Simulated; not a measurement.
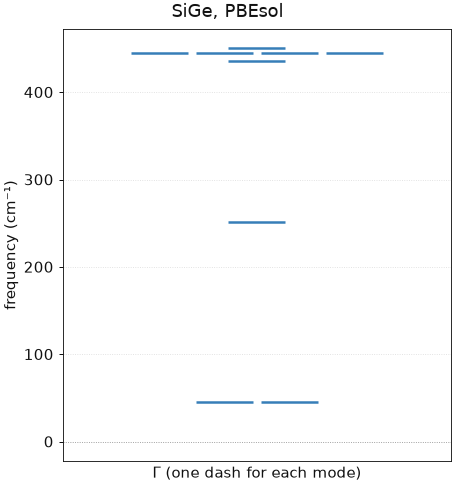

The picture above shows the zone-centre optical phonon frequencies (the three acoustic modes are left out) for SiGe, space group P6_3mc (No. 186).

The given structure:
```xyz
4
Lattice="3.7605 0.0000 0.0000 -1.8802 3.2567 0.0000 0.0000 0.0000 6.2283" Properties=species:S:1:pos:R:3 pbc="T T T"
Si    1.8802    1.0856    5.4438
Si    0.0000    2.1711    2.3297
Ge    1.8802    1.0856    3.1200
Ge    0.0000    2.1711    0.0059
```

Method: harmonic phonon frequencies at the zone centre with atoms at rest in the given cell, without the long-range term of polar modes, the three translations left out, imaginary frequencies are negative; plane waves with PAW datasets, Γ-centred k mesh. Level: PBEsol, no spin polarisation.

```tsv
setting	value
wave cutoff	420 eV
k mesh	12×12×6
occupations	Gaussian
smearing width	0.01 eV
pressure	11 GPa
phonon method	linear response
```

This calculation gives: highest mode 450.1 cm⁻¹ and lowest optical mode 45.3 cm⁻¹.

Now the cell is compressed by 7.2 % in volume, to 17.69 Å³/atom, with shape and atoms relaxed (pressure 22 GPa against 11). The second calculation uses k mesh 12×12×8. How do these quantities change?

The highest mode rises from 450.1 to 485.9 cm⁻¹ (+8.0 %) and the lowest optical mode goes from 45.3 to 22.0i cm⁻¹. The shift of the highest mode amounts to a Grüneisen parameter of 1.02. The change makes the structure dynamically unstable.

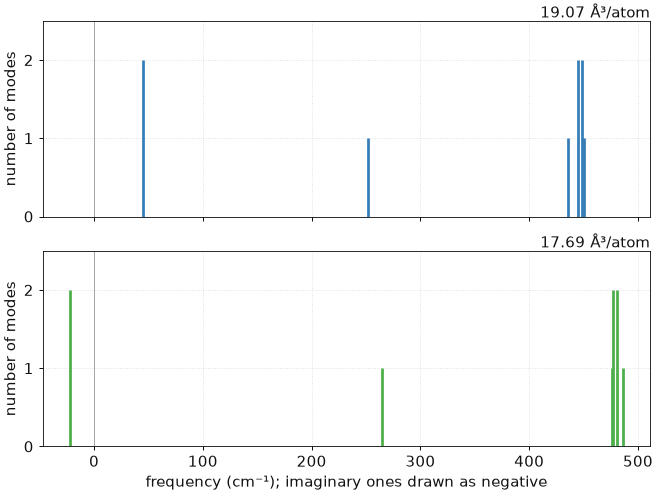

The two results together.

For 19.07 Å³/atom, limits of the calculation: a crossing between the sampled k points may be missed; gap may have closed between mesh points.

For 17.69 Å³/atom, limits of the calculation: the gap is small or closes, and spin-orbit coupling could change it; metal sensitive to the k mesh; narrow smearing for a metal.

Timing: of two timed runs behind this (PBEsol phonon), the shorter took 2.2 min of wall time and the longer 2.7 min, on one thread of Intel Xeon Platinum 8488C (Sapphire Rapids). Launch command: `dft run input.yaml --threads 1 --pin off --max-ram 3072MiB --backend cpu --events-out ev --progress --plain --runs-dir out`. The hosts were shared with other jobs. The program was a development build.
